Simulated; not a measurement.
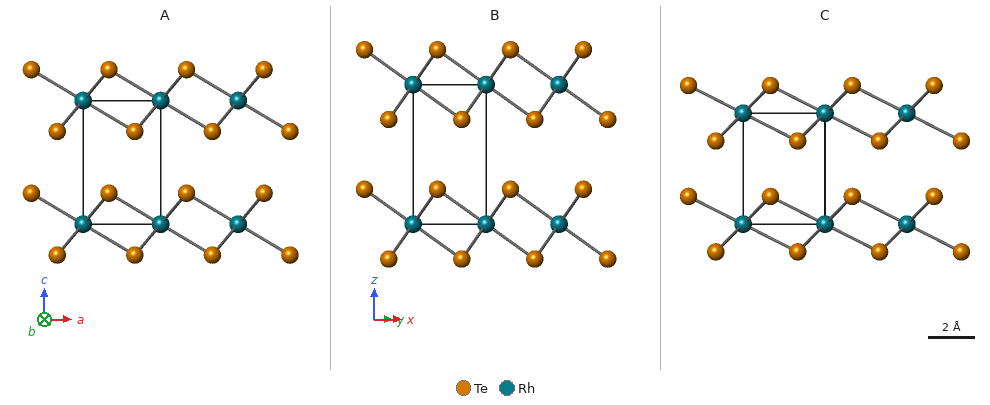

A scan of solid Te$_{2}$Rh (P-3m1): the ratio of the cell's length along z to its lengths across, counted as 1 for the reference, is changed at fixed volume (a c/a path), with the atoms kept at their fractional coordinates. x, y and z are the Cartesian axes of the input. The picture is a ball-and-stick view of the cell of the calculation, repeated 2 × 1 × 1 with one cell outlined, seen along the b axis.

These are results of DFT PBEsol, scalar-relativistic, plane waves, PAW, not measurements. (plane-wave cutoff 420 eV; k-point mesh 15 × 15 × 10; occupations gaussian; smearing width 0.15 eV; no spin polarisation). Energies (free energies at the smearing named) are counted from the cell as listed in its source, which wasn't relaxed.

Rank the frames from lowest to highest energy.

Lowest first: A (the relative ratio 1.00, 0.0 meV/atom), C (the relative ratio 0.85, 57.0 meV/atom), B (the relative ratio 1.20, 78.5 meV/atom). Over the whole scan: of the computed points the lowest is at the relative ratio 1.00, 0.0 meV/atom. The unrelaxed reference is under a pressure of −0.8 GPa. The distortion keeps the space group P-3m1. At the relative ratio 1.20 the cell of the drawing goes a 3.920 → 3.689 Å, b 3.920 → 3.689 Å, c 5.410 → 6.109 Å.

Timing: 5 of the runs behind this (PBEsol single point; inputs of 3 atoms) took 19 to 21 s of wall time each (median 20 s), on one thread (processor not recorded). The program was a development build.
